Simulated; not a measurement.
GaFe₃

The calculation's input:

```
crystal:
  lattice:
    - [3.701, 0.0, 0.0]
    - [0.0, 3.701, 0.0]
    - [0.0, 0.0, 3.701]
  atoms:
    - { symbol: Ga, position: [0.0, 0.0, 0.0], spin: -0.19 }
    - { symbol: Fe, position: [0.0, 0.5, 0.5], spin: 2.85 }
    - { symbol: Fe, position: [0.5, 0.0, 0.5], spin: 2.85 }
    - { symbol: Fe, position: [0.5, 0.5, 0.0], spin: 2.85 }
basis:
  ecutwfc: 500
kpoints:
  mp_grid: { grid: [12, 12, 12] }
hamiltonian:
  xc: r2scan
scf:
  occupations: { method: gaussian, width: 0.1 }
output:
  forces: true
  stress: true
  eigenvalues: true
  populations: true
  write_density: true
  write_potential: true
  elf: true
  volumetric_format: npy
magnetization:
  spin_polarized: true
```

Run with:

```sh
dft run input.yaml --threads 1 --pin off --max-ram 2560MiB --backend cpu --events-out ev --progress --plain --runs-dir out
```

Below, planes, directions and counts refer to the conventional cell (a = 3.70 Å, b = 3.70 Å, c = 3.70 Å, α = 90.00°, β = 90.00°, γ = 90.00°).

Space group Pm-3m; computed pressure about −7 GPa in this cell; spin-polarised.

Method: DFT r2SCAN, scalar-relativistic, plane waves, PAW.

The density is the valence pseudo-density of a PAW calculation; it isn't the true density close to the nuclei.

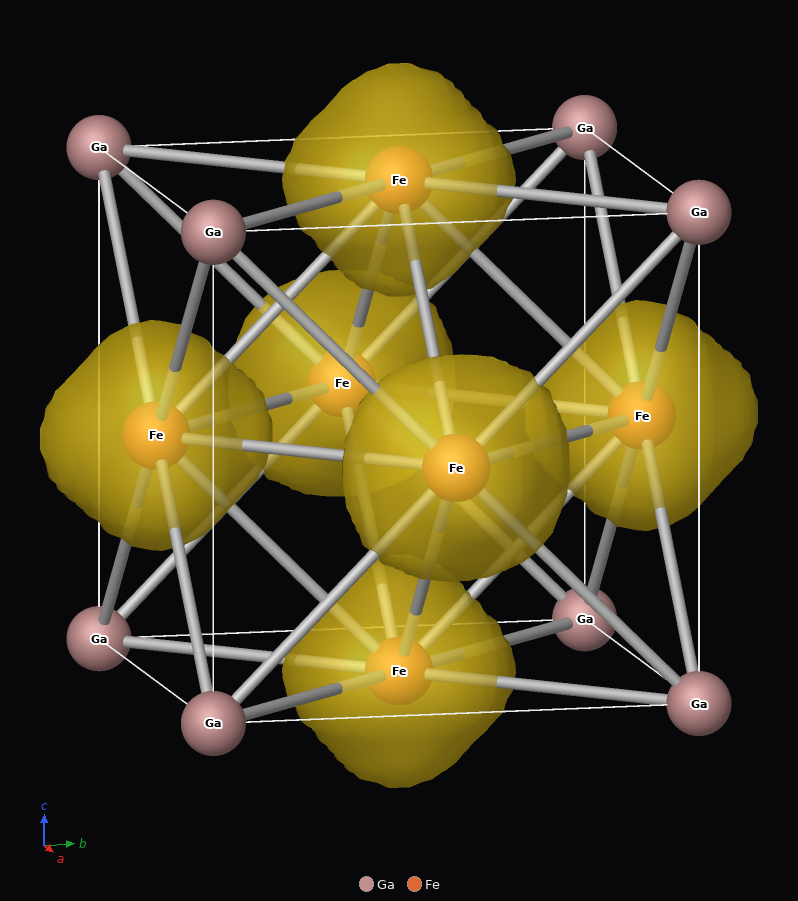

Figure 1. Isosurface of the spin density at +0.2 e/Å³ (yellow), seen slightly off an axis. Sticks mark near contacts.

**Where is the spin, and how is it ordered?**

The largest spin moments sit on Fe: +2.7 μB (×3) in one cell of 4 atoms, with smaller moments on other sites: Ga (up to −0.18 μB): parallel moments (a ferromagnetic arrangement) in this solution. The cell of the calculation (4 atoms) carries 7.4 μB of net spin moment.

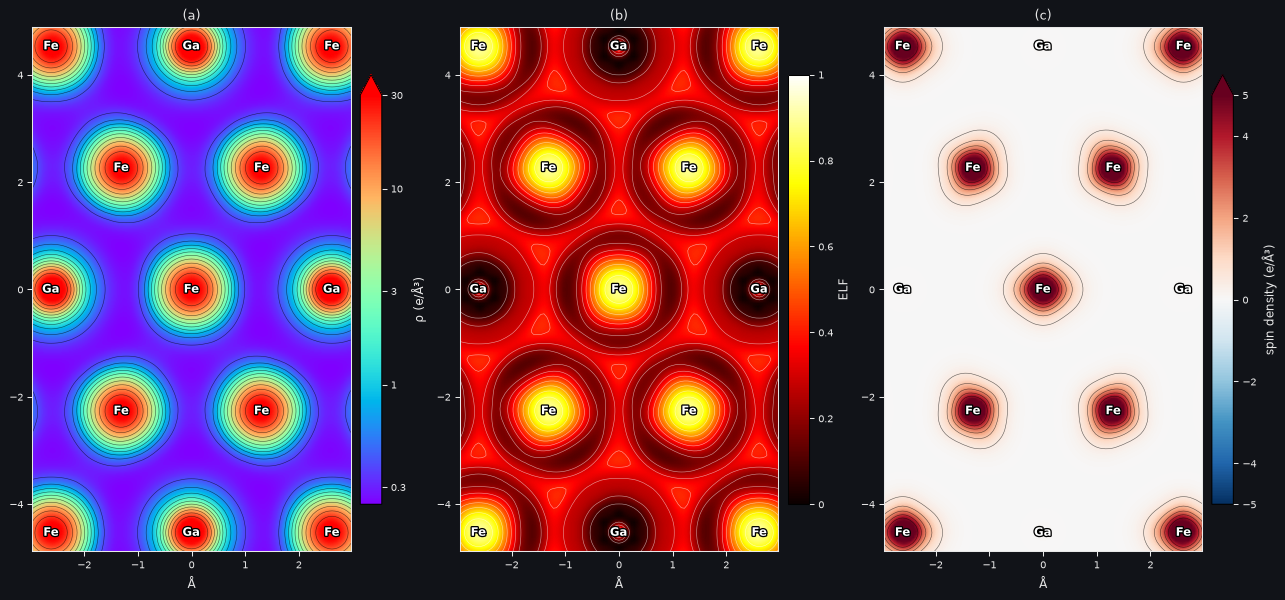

Figure 2. (a) valence electron density; (b) electron localisation function; (c) spin density on the (111) plane of the conventional cell.

**What does the map show?**

- The plane passes through Ga and Fe nuclei.
- Ga–Fe (2.62 Å): ρ at the midpoint is about 0.27 e/Å³; the ELF is about 0.30 at the midpoint.
- Fe–Fe (2.62 Å): ρ at the midpoint is about 0.29 e/Å³; the ELF is about 0.30 at the midpoint.
- Between the atoms the lowest density in this plane is 0.25 e/Å³.
- The features right at Fe lie inside the PAW spheres, where the map follows smoothed inner orbitals and isn't to be read closely.

**Does the calculation make it a metal, or give it a gap?**

It is metallic or semimetallic at this level of theory: no gap opens.

Time and hardware: the r2SCAN single point behind this (4 atoms in its input) took 2 min of wall time on one thread of Arm Neoverse V1, with a peak memory of 0.68 GiB. The host was shared, and the program was a development build.
